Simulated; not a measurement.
System: SiO₂, space group P3_121, 9 atoms in the cell.

```xyz
9
Lattice="4.9150 0.0000 0.0000 -2.4575 4.2565 0.0000 0.0000 0.0000 5.4313" Properties=species:S:1:pos:R:3 pbc="T T T"
Si    2.3047    0.0000    1.8104
Si   -1.1523    1.9959    3.6209
Si    1.3051    2.2606    0.0000
O     2.7648    2.4969    4.7892
O     3.2374    0.6137    2.9788
O     1.3702    1.1459    1.1683
O    -1.0873    3.1105    2.4525
O     0.7800    3.6428    0.6421
O     0.3073    1.7596    4.2630
```

Method: PBE, built-in PAW, no spin polarisation, no spin-orbit coupling, 6×6×5 k mesh, 420 eV cutoff, Fermi-Dirac smearing of 0.05 eV.

What will the band structure look like? The path is Γ–M–K–Γ–A–L–H–A|L–M|K–H.

The bands leave a gap. The gap along this path is 5.95 eV and indirect, from the valence-band top at K to the conduction-band bottom at Γ; the smallest direct gap is 6.23 eV, between Γ and A. At M the top valence band lies only 0.04 eV lower. The top valence level at K is a single band, not degenerate (spin aside). The top valence band spans 0.6 eV and the lowest conduction band 3.0 eV. The direct gaps are 8.25 eV at M, 9.00 eV at L and 8.88 eV at K.

LDA, GGA and most meta-GGA functionals understate gaps. The cell is at 6 GPa in this functional.

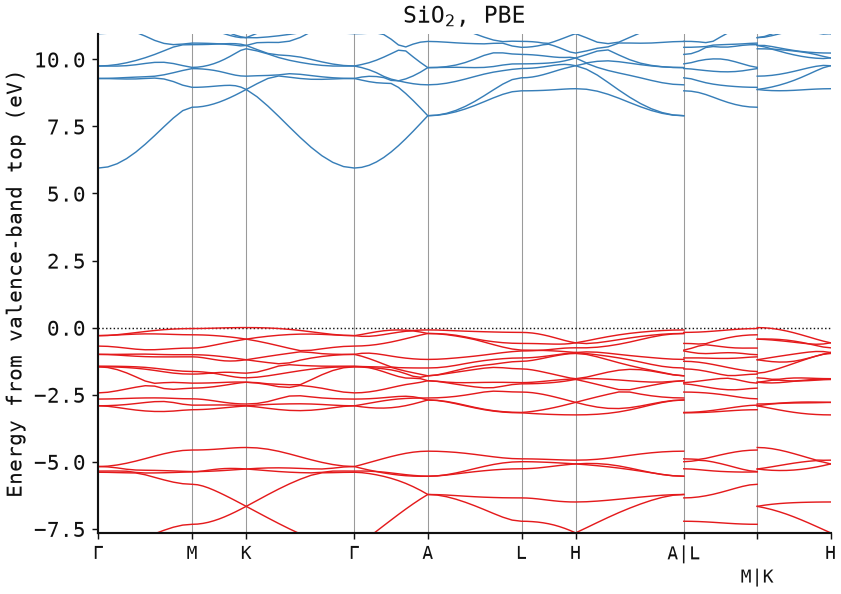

Band structure. Energies are counted from the top of the valence band.

Run time: a run of the PBE band structure behind this (9 atoms in its input) took 18 s of wall time on 4 threads of Arm Neoverse V1, with a peak memory of 0.54 GiB. Command: `dft run input.yaml --threads 4 --pin off --max-ram 11264MiB --backend cpu --events-out ev --progress --plain --runs-dir out`. The host was shared, so the time is rough. The program was a development build.
